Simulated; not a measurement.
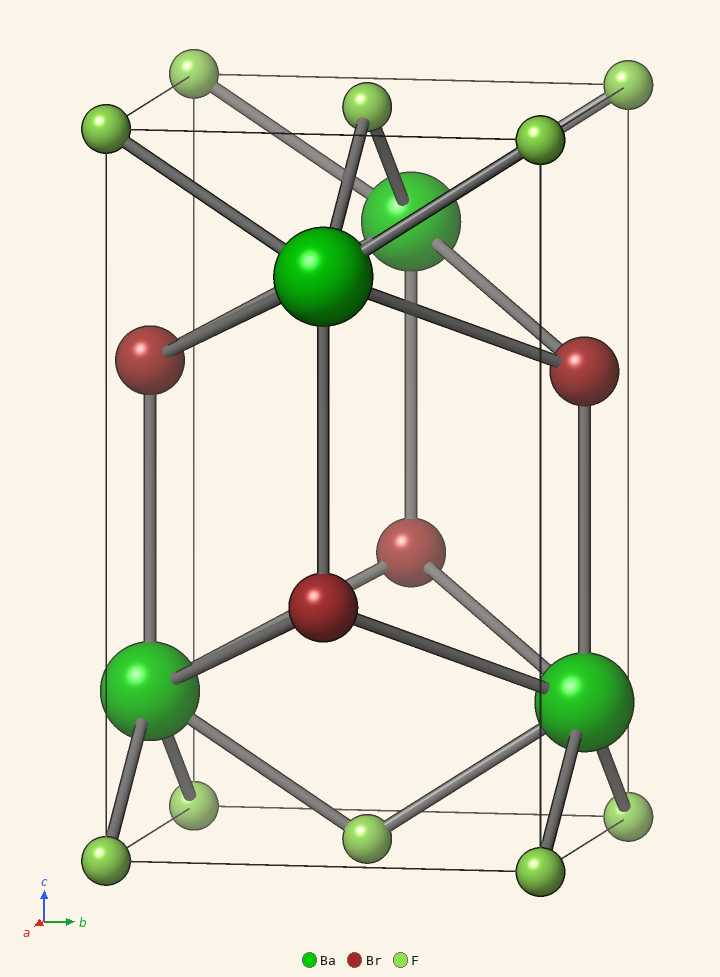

The crystal in a ball-and-stick representation, seen slightly off an axis. One conventional unit cell is framed, with atoms on its boundary repeated.

A stick is drawn for Ba–Br up to 4.22 Å, Ba–F up to 3.34 Å (cut-off distances).

> What composition does the cell have?

BaBrF. The cell holds 2 Ba, 2 Br, 2 F, counting shared atoms by their share.

> Which of the Bravais lattices applies?

Primitive tetragonal.

> What structure family is shown?

PbFCl type.

> Describe the bonded network.

The bonds build a three-dimensional framework.

The model was built from a structure based on an entry of the Crystallography Open Database. It was relaxed at fixed volume with DFT PBE, scalar-relativistic, plane waves, PAW.

The PBE fixed-volume relaxation behind this (6 atoms in its input) took 41 s of wall time on one thread (processor not recorded). The program was a development build.
